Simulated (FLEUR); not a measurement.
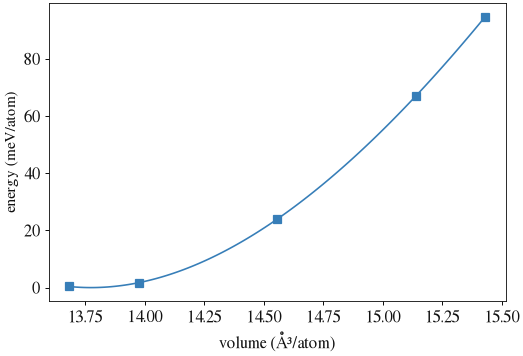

The picture above shows the energy against volume for CuAu, space group P4/mmm (No. 123).

Structure:
```cif
data_structure
_symmetry_space_group_name_H-M 'P 1'
_symmetry_Int_Tables_number 1
_cell_length_a 2.8107
_cell_length_b 2.8107
_cell_length_c 3.6850
_cell_angle_alpha 90.000
_cell_angle_beta 90.000
_cell_angle_gamma 90.000
_cell_volume 29.11
loop_
_atom_site_label
_atom_site_type_symbol
_atom_site_fract_x
_atom_site_fract_y
_atom_site_fract_z
_atom_site_occupancy
Au1 Au 0.00000 0.00000 0.00000 1
Cu1 Cu 0.50000 0.50000 0.50000 1
```

How it was computed, with FLEUR MaX-R8.1 (later development tree): all-electron LAPW DFT, no spin polarisation; energies at scaled volumes of the given cell, shape and fractions fixed, counted from the fit's minimum, third-order Birch-Murnaghan fit. Level: LDA.

- k mesh: 9×9×7
- occupations: Fermi–Dirac
- smearing width: 0.05 eV
- potentials: all electron
- program settings: basis FLAPW, kmax 4.26 1/bohr

This calculation gives: equilibrium volume 13.77 Å³/atom and bulk modulus 194 GPa.

Now the level changes from LDA to SCAN. What happens?

The equilibrium volume rises from 13.77 to 14.21 Å³/atom (+3.2 %) and the bulk modulus falls from 194 to 172 GPa (−11 %).

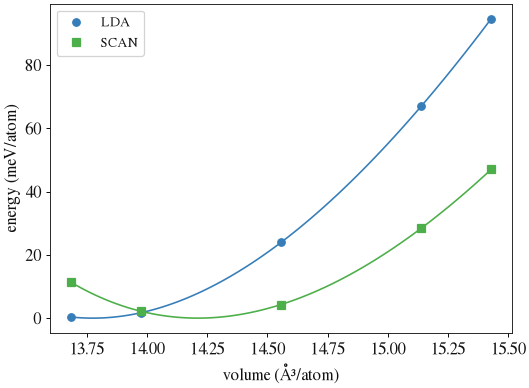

The two results together.

For both, limits of the calculation: spin-orbit coupling left out, heavy elements; the atomic fractions, and in a volume scan the shape, are frozen while scaling, which makes layered, chain and framework solids too stiff.

V0 and the bulk modulus come from third-order Birch–Murnaghan fits.
